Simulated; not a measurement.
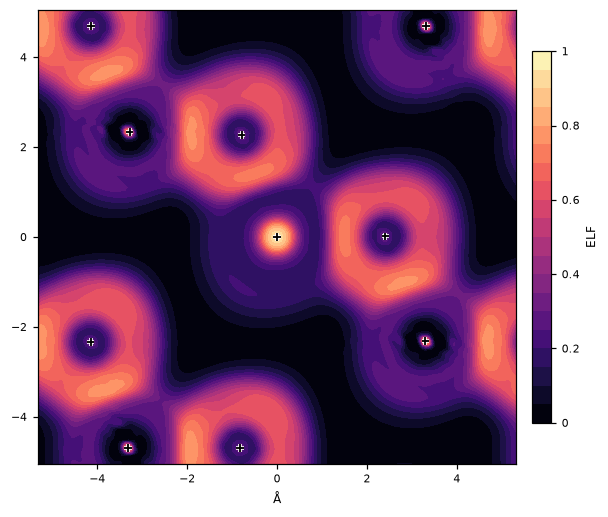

The ELF on a plane through atoms (crosses mark nuclei in the plane).

The calculation used DFT PBE, scalar-relativistic, plane waves, PAW.

Candidates:
A. Ga15IrO24 (cell with a defect), a = 7.64 Å, b = 7.76 Å, c = 8.52 Å, α = 72.52°, β = 75.43°, γ = 67.18°. Spin-polarised.
B. Ru (slab), a = 5.44 Å, b = 5.44 Å, c = 21.30 Å, α = 90.00°, β = 90.00°, γ = 120.00°. Computed without spin polarisation.
C. Ga15CuAs16 (cell with a defect), a = 9.95 Å, b = 9.95 Å, c = 9.95 Å, α = 109.47°, β = 109.47°, γ = 109.47°. Spin-polarised.

Question: Which candidate gave the map?

Answer: Candidate C: Ga15CuAs16 on the (010) plane of the calculation cell, which holds Cu, Ga and As. Cu–As (2.41 Å): the ELF is about 0.50 at the midpoint. Ga–As (2.49 Å): the ELF peaks at about 0.75 between the atoms.

Time and hardware: 3 timed runs behind this (PBE relaxation; inputs of 12 to 40 atoms) took 85 s to 4.8 min of wall time each, on 2 to 8 threads of various Arm Neoverse and Intel Xeon processors. The hosts were shared with other jobs. The program was a development build.
